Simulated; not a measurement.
**Single-point calculation of FeHO2 (part 2 of 2)**

The same run, continued: FeHO2 (Pnma, 16 atoms in the cell); DFT PBE, scalar-relativistic, plane waves, PAW, spin-polarised; cutoff 420 eV, 4×8×6 k-mesh, Gaussian smearing of 0.05 eV, collinear spins. The structure derives from an entry of the Crystallography Open Database.

Geometry of the input (Å; fractional positions):
```
10.0608  0.0000  0.0000
0.0000  3.0633  0.0000
0.0000  0.0000  4.6819
Fe 0.8561  0.2500  0.0639
Fe 0.1439  0.7500  0.9361
Fe 0.6439  0.7500  0.5639
Fe 0.3561  0.2500  0.4361
H  0.0911  0.2500  0.3926
H  0.9089  0.7500  0.6074
H  0.4089  0.7500  0.8926
H  0.5911  0.2500  0.1074
O  0.1951  0.2500  0.6871
O  0.8049  0.7500  0.3129
O  0.3049  0.7500  0.1871
O  0.6951  0.2500  0.8129
O  0.0568  0.2500  0.1923
O  0.9432  0.7500  0.8077
O  0.4432  0.7500  0.6923
O  0.5568  0.2500  0.3077
```

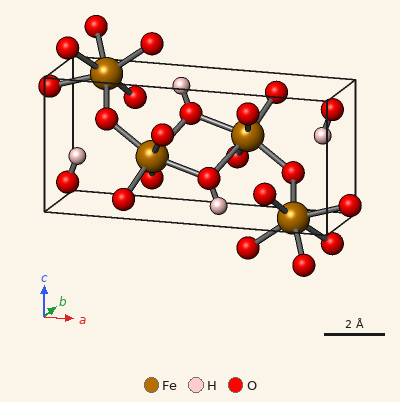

Fig. 1: The input geometry (ball-and-stick view of the cell of the calculation, seen slightly off an axis; bonded neighbours outside the cell are drawn too). An atom can appear more than once, as a periodic image.

## What the program printed, continued
```
SCF iter   1: F=—  HF=-22533.519733 eV  |F-HF|=—  |Δ(HF+E_count)|=         —  Δρ=3.41e-1 (↑2.03e-1 ↓3.41e-1)  dr2=2.31e2  dr2_m=5.14e1  M=3.093 μB ∫|m|=7.244 μB  β_m=0.30  ethr=3.10e-3  ⟨swp⟩=6.0  Hψ=43904  notcnv=0  defer=21
preconditioner: auto → Kerker (q_TF=auto, 2.631 Å⁻¹)  [metal: Δε(μ)=0.001 eV  Ē_g=13.817 eV  σ=0.050 eV  W_gap=0.01  n_scr=44 (ndim 8)  ℏωp=28.3 eV  f_vac=0.001  D(μ)=11.25/eV (n_scr^D=130)]
spin=Collinear: Kerker preconditioning applied to the charge; magnetization (m = ρ↑ − ρ↓) channel mixes plain (no charge-response kernel on spin).
SCF iter   2: F=—  HF=-22530.265326 eV  |F-HF|=—  |Δ(HF+E_count)|=    3.25e0  Δρ=1.20e-1 (↑9.83e-2 ↓1.20e-1)  dr2=4.50e1  dr2_m=2.79e0  M=10.000 μB ∫|m|=18.979 μB  β_m=1.00  ethr=3.10e-3  ⟨swp⟩=4.0  Hψ=27086  notcnv=0  defer=2250
preconditioner: auto → Resta (q_TF=auto, 2.631 Å⁻¹)  ε∞=5.0  [insulator: Δε(μ)=0.424 eV  Ē_g=14.247 eV  σ=0.050 eV  W_gap=1.00  n_scr=44 (ndim 8)  ℏωp=28.3 eV  f_vac=0.000  D(μ)=0.00/eV (n_scr^D=0)  ε∞_Penn≈5.0]
spin=Collinear: Resta preconditioning applied to the charge; magnetization (m = ρ↑ − ρ↓) channel mixes plain (no charge-response kernel on spin).
SCF iter   3: F=—  HF=-22522.681385 eV  |F-HF|=—  |Δ(HF+E_count)|=    7.58e0  Δρ=5.70e-2 (↑5.70e-2 ↓5.14e-2)  dr2=1.40e1  dr2_m=6.88e-2  M=10.000 μB ∫|m|=18.764 μB  β_m=0.30  ethr=3.10e-3  ⟨swp⟩=3.0  Hψ=23140  notcnv=0  defer=2218
SCF iter   4: F=—  HF=-22522.654618 eV  |F-HF|=—  |Δ(HF+E_count)|=   2.68e-2  Δρ=1.04e-1 (↑5.13e-2 ↓1.04e-1)  dr2=1.31e1  dr2_m=5.62e0  M=7.080 μB ∫|m|=14.688 μB  β_m=0.30  ethr=3.10e-3  ⟨swp⟩=3.0  Hψ=23959  notcnv=0  defer=2230
SCF iter   5: F=—  HF=-22522.404492 eV  |F-HF|=—  |Δ(HF+E_count)|=   2.50e-1  Δρ=4.52e-2 (↑3.53e-2 ↓4.52e-2)  dr2=8.01e0  dr2_m=9.91e-1  M=9.063 μB ∫|m|=16.423 μB  β_m=0.30  ethr=3.10e-3  ⟨swp⟩=2.0  Hψ=15367  notcnv=0  defer=2230
SCF iter   6: F=—  HF=-22522.819722 eV  |F-HF|=—  |Δ(HF+E_count)|=   4.15e-1  Δρ=3.50e-2 (↑2.12e-2 ↓3.50e-2)  dr2=2.78e0  dr2_m=4.12e-1  M=10.000 μB ∫|m|=18.224 μB  β_m=1.00  ethr=3.10e-3  ⟨swp⟩=2.2  Hψ=15322  notcnv=0  defer=2210
SCF iter   7: F=—  HF=-22522.809857 eV  |F-HF|=—  |Δ(HF+E_count)|=   9.86e-3  Δρ=2.33e-2 (↑2.33e-2 ↓2.06e-2)  dr2=2.55e0  dr2_m=1.84e-2  M=10.000 μB ∫|m|=18.391 μB  β_m=1.00  ethr=2.39e-3  ⟨swp⟩=2.0  Hψ=12554  notcnv=0  defer=2204
SCF iter   8: F=—  HF=-22522.693597 eV  |F-HF|=—  |Δ(HF+E_count)|=   1.16e-1  Δρ=1.56e-2 (↑1.56e-2 ↓1.35e-2)  dr2=1.15e0  dr2_m=1.08e-2  M=10.000 μB ∫|m|=18.318 μB  β_m=0.30  ethr=2.20e-3  ⟨swp⟩=2.0  Hψ=10958  notcnv=0  defer=2204
Mixer restart at iter 8: flushing history
spin-set hold released at iteration 8 (site moments contracting): the magnetisation degrees of freedom join the quasi-Newton model from the next iteration; the mixer history was flushed
SCF iter   9: F=—  HF=-22522.615181 eV  |F-HF|=—  |Δ(HF+E_count)|=   7.84e-2  Δρ=1.22e-2 (↑7.12e-3 ↓1.22e-2)  dr2=9.60e-2  dr2_m=9.87e-2  M=9.915 μB ∫|m|=18.005 μB  β_m=0.30  ethr=9.94e-4  ⟨swp⟩=2.1  Hψ=16110  notcnv=0  defer=2223
SCF iter  10: F=—  HF=-22522.652523 eV  |F-HF|=—  |Δ(HF+E_count)|=   3.73e-2  Δρ=7.74e-3 (↑7.74e-3 ↓5.65e-3)  dr2=6.62e-2  dr2_m=4.33e-2  M=9.945 μB ∫|m|=18.059 μB  β_m=0.44  ethr=8.27e-5  ⟨swp⟩=2.3  Hψ=14413  notcnv=0  defer=2227
SCF iter  11: F=—  HF=-22522.699790 eV  |F-HF|=—  |Δ(HF+E_count)|=   4.73e-2  Δρ=7.14e-3 (↑5.63e-3 ↓7.14e-3)  dr2=2.08e-1  dr2_m=1.82e-2  M=9.957 μB ∫|m|=18.100 μB  β_m=0.42  ethr=5.71e-5  ⟨swp⟩=2.0  Hψ=17870  notcnv=0  defer=2227
SCF iter  12: F=—  HF=-22522.705051 eV  |F-HF|=—  |Δ(HF+E_count)|=   5.26e-3  Δρ=4.62e-3 (↑2.69e-3 ↓4.62e-3)  dr2=6.31e-2  dr2_m=8.17e-3  M=9.959 μB ∫|m|=18.069 μB  β_m=0.48  ethr=5.71e-5  ⟨swp⟩=2.0  Hψ=11936  notcnv=0  defer=2227
SCF iter  13: F=—  HF=-22522.709063 eV  |F-HF|=—  |Δ(HF+E_count)|=   4.01e-3  Δρ=2.06e-3 (↑1.20e-3 ↓2.06e-3)  dr2=9.95e-3  dr2_m=1.86e-3  M=9.952 μB ∫|m|=18.077 μB  β_m=0.45  ethr=5.44e-5  ⟨swp⟩=1.6  Hψ=10955  notcnv=0  defer=2227
SCF iter  14: F=—  HF=-22522.709584 eV  |F-HF|=—  |Δ(HF+E_count)|=   5.22e-4  Δρ=4.97e-4 (↑3.61e-4 ↓4.97e-4)  dr2=6.81e-4  dr2_m=1.31e-4  M=9.962 μB ∫|m|=18.080 μB  β_m=0.46  ethr=8.58e-6  ⟨swp⟩=2.1  Hψ=14156  notcnv=0  defer=2227
SCF iter  15: F=—  HF=-22522.709745 eV  |F-HF|=—  |Δ(HF+E_count)|=   1.61e-4  Δρ=2.00e-4 (↑1.86e-4 ↓2.00e-4)  dr2=1.11e-4  dr2_m=2.27e-5  M=9.964 μB ∫|m|=18.089 μB  β_m=0.56  ethr=5.87e-7  ⟨swp⟩=2.1  Hψ=14474  notcnv=0  defer=2227
SCF iter  16: F=—  HF=-22522.709803 eV  |F-HF|=—  |Δ(HF+E_count)|=   5.78e-5  Δρ=2.05e-4 (↑9.52e-5 ↓2.05e-4)  dr2=9.14e-5  dr2_m=1.29e-5  M=9.965 μB ∫|m|=18.090 μB  β_m=0.58  ethr=9.54e-8  ⟨swp⟩=2.1  Hψ=14227  notcnv=0  defer=2227
SCF iter  17: F=—  HF=-22522.709860 eV  |F-HF|=—  |Δ(HF+E_count)|=   5.65e-5  Δρ=1.60e-4 (↑9.74e-5 ↓1.60e-4)  dr2=7.51e-5  dr2_m=7.29e-6  M=9.965 μB ∫|m|=18.090 μB  β_m=0.53  ethr=7.88e-8  ⟨swp⟩=2.0  Hψ=14860  notcnv=0  defer=2227
SCF iter  18: F=—  HF=-22522.709862 eV  |F-HF|=—  |Δ(HF+E_count)|=   2.44e-6  Δρ=2.85e-5 (↑1.93e-5 ↓2.85e-5)  dr2=2.47e-6  dr2_m=2.74e-7  M=9.965 μB ∫|m|=18.090 μB  β_m=0.56  ethr=6.48e-8  ⟨swp⟩=1.8  Hψ=12777  notcnv=0  defer=2227
SCF iter  19: F=—  HF=-22522.709863 eV  |F-HF|=—  |Δ(HF+E_count)|=   5.05e-7  Δρ=1.75e-5 (↑1.20e-5 ↓1.75e-5)  dr2=7.79e-7  dr2_m=1.11e-7  M=9.965 μB ∫|m|=18.090 μB  β_m=0.63  ethr=2.13e-9  ⟨swp⟩=2.0  Hψ=14687  notcnv=0  defer=2227
SCF iter  20: F=—  HF=-22522.709863 eV  |F-HF|=—  |Δ(HF+E_count)|=   2.26e-7  Δρ=1.29e-5 (↑1.29e-5 ↓9.50e-6)  dr2=8.33e-7  dr2_m=3.34e-8  M=9.965 μB ∫|m|=18.090 μB  β_m=0.58  ethr=6.72e-10  ⟨swp⟩=2.0  Hψ=14672  notcnv=0  defer=2227
iter 21 met the thresholds in force, and the SCF goes on: an eigenvalue changes by 1.22 meV, over its tolerance of 0.50 meV (output.eigenvalues, Limitations)
SCF iter  21: F=-22522.709863 eV  HF=-22522.709863 eV  |F-HF|=5.79e-8  |Δ(HF+E_count)|=   6.64e-8  Δρ=7.29e-6 (↑3.37e-6 ↓7.29e-6)  dr2=8.86e-8  dr2_m=2.16e-8  M=9.965 μB ∫|m|=18.090 μB  β_m=0.58  ethr=8.62e-11  ⟨swp⟩=9.9  Hψ=60697  notcnv=0
SCF iter  22: F=-22522.709863 eV  HF=-22522.709863 eV  |F-HF|=3.84e-9  |Δ(HF+E_count)|=   7.47e-9  Δρ=2.58e-6 (↑1.30e-6 ↓2.58e-6)  dr2=1.01e-8  dr2_m=3.08e-9  M=9.965 μB ∫|m|=18.090 μB  ethr=7.64e-11  ⟨swp⟩=2.2  Hψ=32238  notcnv=0
SCF 1 converged in 22 iterations: F = -22522.709863 eV  dr2 = 1.01e-8
  greatest PAW one-centre occupation: 1.003 electrons in one spin orbital (limit 2), on the Fe atom at site 0 (counted from 0), in its partial waves of l = 1
SCF converged after 22 iterations
an eigenvalue changed by more than its tolerance at an iteration that met the thresholds in force, so the SCF went on 1 time: the last check found none over its tolerance
Magnetization: 9.9647 μB (62.9823 up, 53.0177 down)
Absolute magnetization: 18.0936 μB (∫|ρ↑−ρ↓|, with the PAW one-centre terms)
Spin contamination: 4.2913 ħ² per cell (⟨S²⟩ above its minimum at these occupations)
Per-site moments (μB) at R_I (Å): [(3.8134978880831003, 0.8220028813993854), (3.6076890759963183, 0.8220028813993852), (3.785717700053932, 0.8220028813993852), (-3.5474137529589385, 0.8220028813993852), (0.0034941753746181962, 0.4122294457735321), (0.0037897825493685426, 0.412229445773532), (0.0007364895982417462, 0.41222944577353227), (-0.00019019232729114262, 0.4122294457735323), (0.11621152019232281, 0.7140734601654156), (0.40440057302807214, 0.7140734601654157), (-0.08435540092101566, 0.7140734601654154), (0.3929721761941544, 0.7140734601654156), (0.10120150654649557, 0.4122294457735321), (0.10816642514034477, 0.412229445773532), (-0.022145938215470663, 0.41222944577353227), (0.04773825526537283, 0.4122294457735323)]
Free energy (F): -22522.709863 eV
Harris-Foulkes:  -22522.709863 eV  (|F-HF|=3.84e-9)
Internal energy: -22522.708188 eV  (E = F + TS)
E sigma→0 (E₀):  -22522.709025 eV
Entropy (-TS):   -0.001675 eV (-0.105 meV/atom)
Fermi energy:    8.325276 eV
--- Per-component energies (eV) ---
  E_band       = -1628.304655
  E_kinetic    = 2791.071436
  E_local      = -14775.975994  (includes V_loc(G=0)·N_el)
  E_nonlocal   = 1296.804597
  E_hartree    = 5961.740728
  E_xc         = -1079.527127
  E_vxc        = -1382.393770  (∫ρ·V_xc dr)
  E_paw        = -6735.369625  (= ΣΔE_a)
  E_vpaw       = -1481.311854  (= ΣTr[D̂ρ^β])
  E_aug_tail   = 0.017946  (compensation charges beyond the density's cutoff)
  E_ewald      = -9981.470150
  E_smearing   = -0.001675  (= −TS)
  E_closure    = 0.000000  (closes the sum)
  Σ components = -22522.709863   (vs F -22522.709863, Δ=0.00e0)
--- Forces (eV/Å), atoms counted from 1 ---
  atom   1  Fe    -0.04404312     0.00000000     0.04282537
  atom   2  Fe     0.61668818     0.00000000     0.17215660
  atom   3  Fe     0.06123372     0.00000000     0.07311610
  atom   4  Fe    -0.67997072     0.00000000     0.12566107
  atom   5  H     -0.03633808     0.00000000    -0.08835438
  atom   6  H     -0.01324392     0.00000000     0.00763567
  atom   7  H     -0.00053884     0.00000000    -0.02322553
  atom   8  H      0.04509183     0.00000000    -0.06125309
  atom   9  O      0.48056541     0.00000000    -0.04908935
  atom  10  O      0.08399913     0.00000000    -0.06341056
  atom  11  O     -0.43218283     0.00000000    -0.02329392
  atom  12  O     -0.10426283     0.00000000    -0.04853463
  atom  13  O      0.13548967     0.00000000    -0.02335670
  atom  14  O      0.00159681     0.00000000    -0.00801044
  atom  15  O      0.05090836     0.00000000    -0.23316796
  atom  16  O     -0.16498576     0.00000000     0.20030154
  max |Σ_I F_I| component: 7.01e-6 eV/Å
--- Stress (GPa, compression-positive) ---
       -1.898946       0.000000       0.274815
        0.000000      -2.397735       0.000000
        0.274815       0.000000      -2.177766
  P = ⅓ Tr σ = -2.1581 GPa (-21.581 kbar)
--- Band table (eV; the first three rows and the last of 140) ---
  k-point 0 ↑: bands = ["-82.6755", "-82.6277", "-82.3874", "-77.8004", "-48.6812", "-48.6584", "-48.6383", "-48.6126", "-48.5995", "-48.5752", "-48.4479", "-48.3508", "-48.3115", "-43.9159", "-43.8984", "-43.8633", "-11.9228", "-11.6618", "-11.2024", "-10.9679", "-9.9483", "-9.8195", "-9.6235", "-9.5136", "-0.5180", "-0.1086", "0.9388", "1.1251", "1.6883", "2.1252", "2.5115", "2.5578", "2.6034", "2.7328", "3.1119", "3.3373", "3.4934", "3.5394", "3.7127", "3.8115", "3.9135", "3.9347", "4.1275", "4.3084", "4.4243", "4.7060", "4.7693", "4.9251", "5.0038", "5.1789", "5.5744", "5.6983", "5.8583", "5.8870", "6.1352", "6.1484", "6.3469", "6.7757", "7.2535", "7.9063", "8.0800", "8.1510", "8.3421", "8.5258", "9.1053", "9.1412", "10.4589", "10.6873", "11.8816", "14.2835", "14.4336", "16.1919", "17.1481", "17.6288", "18.0483", "18.3827", "19.2738", "19.5062", "19.5750", "19.8933", "20.1997", "20.3979", "20.8662", "21.5944"]
  k-point 1 ↑: bands = ["-82.6755", "-82.6277", "-82.3874", "-77.8004", "-48.6812", "-48.6584", "-48.6383", "-48.6126", "-48.5995", "-48.5752", "-48.4479", "-48.3508", "-48.3115", "-43.9159", "-43.8984", "-43.8633", "-11.8571", "-11.6161", "-11.1809", "-10.9868", "-9.9893", "-9.8348", "-9.6932", "-9.5731", "-0.3721", "-0.0228", "0.9649", "1.1287", "1.6673", "2.0399", "2.4551", "2.4980", "2.5825", "2.7097", "3.0940", "3.3485", "3.4133", "3.4972", "3.8227", "3.8322", "3.9214", "4.0056", "4.1065", "4.2798", "4.4879", "4.7218", "4.7411", "4.8829", "5.0343", "5.1231", "5.5335", "5.6120", "5.8957", "5.9382", "6.1704", "6.2426", "6.4057", "6.7598", "7.3628", "7.8827", "8.0526", "8.0856", "8.2858", "8.5691", "9.0916", "9.1559", "10.4177", "10.6636", "12.3140", "14.4454", "14.5822", "16.0202", "16.8418", "17.2133", "17.8749", "18.3496", "18.7089", "19.3104", "19.6553", "20.0857", "20.4593", "20.6378", "20.8002", "21.4586"]
  k-point 2 ↑: bands = ["-82.6755", "-82.6277", "-82.3874", "-77.8004", "-48.6812", "-48.6584", "-48.6384", "-48.6125", "-48.5995", "-48.5753", "-48.4479", "-48.3508", "-48.3115", "-43.9160", "-43.8985", "-43.8633", "-11.6870", "-11.5106", "-11.1588", "-11.0528", "-10.0422", "-9.8808", "-9.8342", "-9.7049", "-0.0715", "0.1396", "1.0328", "1.2124", "1.7130", "1.8242", "2.2210", "2.4759", "2.5377", "2.6656", "3.0860", "3.1508", "3.3623", "3.5620", "3.8138", "3.8250", "3.9154", "3.9443", "4.0835", "4.3109", "4.6168", "4.7007", "4.7361", "4.8813", "5.1069", "5.2772", "5.4405", "5.6560", "5.8167", "5.9404", "6.1781", "6.1987", "6.5569", "7.0141", "7.5501", "7.8199", "7.9461", "8.0155", "8.1612", "8.6558", "9.0643", "9.1704", "10.3522", "10.6159", "13.3126", "14.8678", "14.9809", "15.5680", "16.3859", "16.4667", "17.0384", "17.4393", "18.9551", "19.2004", "19.9332", "20.2049", "20.4673", "20.5996", "21.1034", "21.2912"]
  k-point 69 ↓: bands = ["-82.2902", "-77.8281", "-77.8182", "-77.8138", "-48.3783", "-48.2376", "-48.2351", "-43.9389", "-43.9385", "-43.9318", "-43.9285", "-43.9195", "-43.9189", "-43.9103", "-43.9091", "-43.8978", "-11.0856", "-10.8991", "-10.7841", "-10.7139", "-9.6898", "-9.4662", "-8.9375", "-8.9050", "0.5981", "0.7985", "0.9456", "1.0286", "2.5296", "2.7065", "2.7729", "2.9393", "3.2703", "3.3028", "3.6826", "3.9681", "4.0633", "4.0666", "4.1993", "4.2400", "4.3780", "4.5825", "4.8292", "4.9239", "4.9317", "4.9825", "5.0758", "5.9215", "6.0061", "6.1338", "6.2015", "7.2362", "7.3963", "8.5449", "8.5455", "8.7451", "8.9214", "8.9526", "8.9778", "8.9860", "9.0725", "9.0822", "9.8612", "9.8613", "10.3369", "10.5005", "10.8856", "10.9023", "16.8419", "16.9618", "16.9879", "17.0631", "17.5863", "18.0078", "18.1916", "18.2018", "19.6999", "19.8195", "19.9654", "20.0325", "20.1169", "20.2523", "20.3863", "20.4851"]
--- Löwdin populations: 16 sites ---
  site symbol       q [e]    m [muB]
     0     Fe     14.4552     3.9937
     1     Fe     14.5317     3.7883
     2     Fe     14.4655     3.9677
     3     Fe     14.5503    -3.7305
     4      H      0.6362     0.0015
     5      H      0.6374     0.0019
     6      H      0.6358     0.0006
     7      H      0.6370    -0.0000
     8      O      6.8335     0.1735
     9      O      6.8997     0.5992
    10      O      6.8306    -0.1341
    11      O      6.8981     0.5845
    12      O      6.8311     0.2933
    13      O      6.8376     0.3107
    14      O      6.8194    -0.0660
    15      O      6.8265     0.1312
  spilling = 0.005812 (of n_electrons = 116.000000)
```

## File populations.tsv
```
# site	symbol	l	j	q_up	q_dn
# orbitals = lowdin
# n_electrons = 116.000000
# spilling = 0.005812
0	Fe	0_3S	-	0.995929	0.996244
0	Fe	0_4S	-	0.250790	0.230366
0	Fe	1_3P	-	2.998901	2.998304
0	Fe	2_3D	-	4.978791	1.005843
1	Fe	0_3S	-	0.995901	0.996374
1	Fe	0_4S	-	0.244652	0.227182
1	Fe	1_3P	-	2.998627	2.998610
1	Fe	2_3D	-	4.920797	1.149537
2	Fe	0_3S	-	0.995924	0.996268
2	Fe	0_4S	-	0.249963	0.230160
2	Fe	1_3P	-	2.998870	2.998388
2	Fe	2_3D	-	4.971834	1.024080
3	Fe	0_3S	-	0.996408	0.995890
3	Fe	0_4S	-	0.227022	0.242987
3	Fe	1_3P	-	2.998741	2.998543
3	Fe	2_3D	-	1.187740	4.903004
4	H	0_1S	-	0.318848	0.317385
5	H	0_1S	-	0.319681	0.317740
6	H	0_1S	-	0.318175	0.317593
7	H	0_1S	-	0.318488	0.318525
8	O	0_2S	-	0.930217	0.918877
8	O	1_2P	-	2.573287	2.411157
9	O	0_2S	-	0.940029	0.900343
9	O	1_2P	-	2.809459	2.249917
10	O	0_2S	-	0.919775	0.929270
10	O	1_2P	-	2.428483	2.553092
11	O	0_2S	-	0.939907	0.900739
11	O	1_2P	-	2.801385	2.256099
12	O	0_2S	-	0.879805	0.848488
12	O	1_2P	-	2.682413	2.420435
13	O	0_2S	-	0.880234	0.848841
13	O	1_2P	-	2.693889	2.414627
14	O	0_2S	-	0.864917	0.869066
14	O	1_2P	-	2.511776	2.573638
15	O	0_2S	-	0.871359	0.863324
15	O	1_2P	-	2.607517	2.484349
```

## Key numbers

```tsv
quantity	value
outcome	converged
space group (tolerance 0.01 Å)	Pnma (62)
electrons treated	116
free energy	−22522.7099 eV
Fermi energy	8.325 eV
gap on the k-point mesh	0.01 eV
net moment of the cell	9.96 μB
integrated absolute moment	18.09 μB
pressure	−2.16 GPa
largest force (length of the vector)	0.691 eV/Å
hardware	4 threads of AMD EPYC (Zen 3), 189 GiB of memory available, shared host
wall time	7 min (CPU time 17 min)
peak memory	1.4 GiB
```
